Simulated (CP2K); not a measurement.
System: cubic perovskite-type KTaO$_{3}$, space group Pm-3m, 5 atoms in the cell; cubic a = 3.988 Å. A Hubbard U on Ta d is varied. Method: PBE, GTH_POTENTIALS Ta GTH-PBE-q13, K GTH-PBE-q9, O GTH-PBE-q6; DZVP-MOLOPT-SR-GTH basis, no spin polarisation, no spin-orbit coupling, 5×5×5 k mesh in the self-consistent step, Fermi-Dirac smearing of 0.05 eV (CP2K 2026.2).

### How will the gap change from U = 0 to 8 eV?

The gap goes from 2.23 eV at U = 0 eV to 3.12 eV at U = 8 eV. It grows by about 0.11 eV for each eV of U.

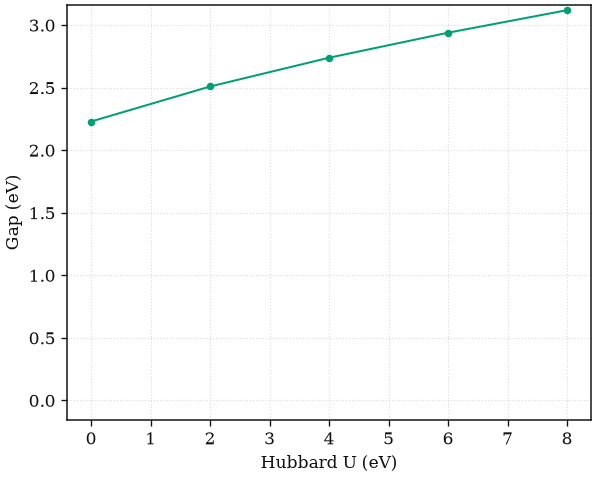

Band gap on the k mesh against U.

```
U (eV)  gap (eV)
     0      2.23
     2      2.51
     4      2.74
     6      2.94
     8      3.12
```

An odd mesh through Γ misses points on the zone boundary, where band edges often lie. The basis of atomic orbitals isn't converged, which shifts gaps and empty levels. Spin-orbit coupling is left out, which matters for Ta. LDA, GGA and most meta-GGA functionals understate gaps. The size of a U depends on the program's projectors, so values don't carry over to other programs.

Time and hardware: 5 timed runs behind this (inputs of 5 atoms) needed 57 to 61 s of wall time each (median 61 s), on one thread of Arm Neoverse N1. Launch command: `OMP_NUM_THREADS=1 cp2k.psmp -i ktao3_pdos.inp -o ktao3_pdos.out`. The hosts were shared with other jobs.
